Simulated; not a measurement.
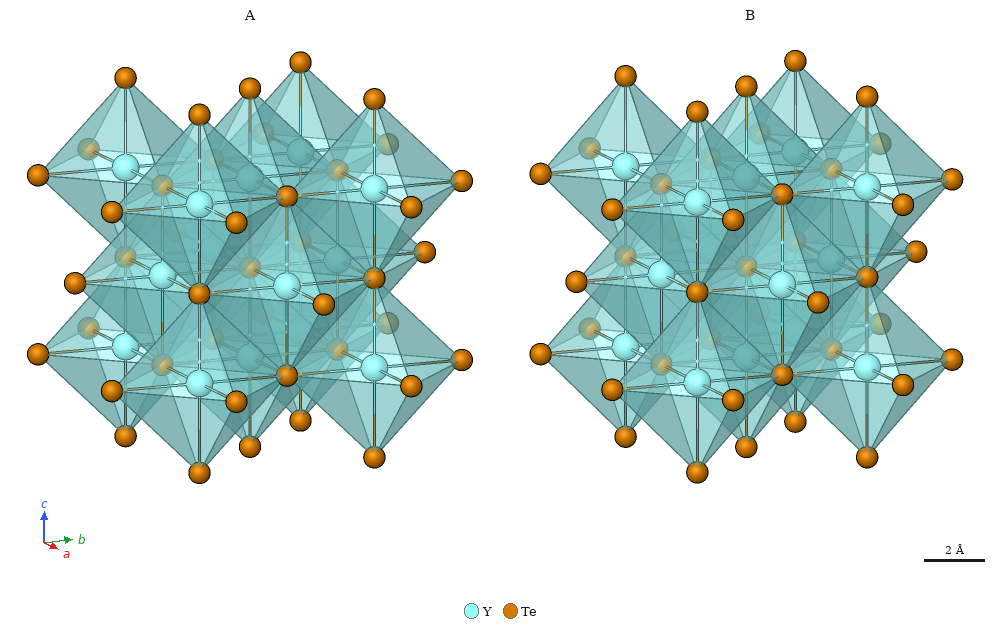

Two geometries of a crystal of YTe (set up in Fm-3m): one is the relaxed structure, the other was perturbed away from it. The picture is a polyhedral view of the conventional cell (2 times the calculation's cell), seen slightly off an axis. Lengths and directions refer to the drawn axes.

These are results of DFT r2SCAN, scalar-relativistic, plane waves, PAW, not measurements. (plane-wave cutoff 500 eV; k-point mesh 12 × 12 × 8; occupations gaussian; smearing width 0.1 eV; no spin polarisation)

> Which is the distorted one, and what does the distortion cost?

Structure A is the perturbed one. Biaxial strain in the a–b plane, +3.0 %, is applied. The c axis and the atoms are relaxed. It costs 25.7 meV per atom. Pressure: 0.0 GPa before, −2.9 GPa after. The principal stresses (compression positive) are 0.0 GPa along c and −4.3 GPa across it. The volume changes by +5.4 %, with a = b 6.165 → 6.350 Å (+3.0 %), c 6.165 → 6.123 Å (−0.7 %). The atoms keep their places relative to the cell (all moves are under 0.005 Å). Near-neighbour distances before and after: Te–Y 3.082 → 3.062 to 3.175 Å. The space group (tolerance 0.01 Å) goes from Fm-3m (No. 225) to I4/mmm (No. 139).

Wall times with 4 atoms in the input, where recorded: r2SCAN single point, 82 s; r2SCAN cell relaxation, 6.2 min. They ran on one thread of Arm Neoverse V1. Launch command: `dft run input.yaml --threads 1 --pin off --max-ram 2560MiB --backend cpu --events-out ev --progress --plain --runs-dir out`. Each time covers all that its run computed. The hosts were shared, so the times are rough. The program was a development build.
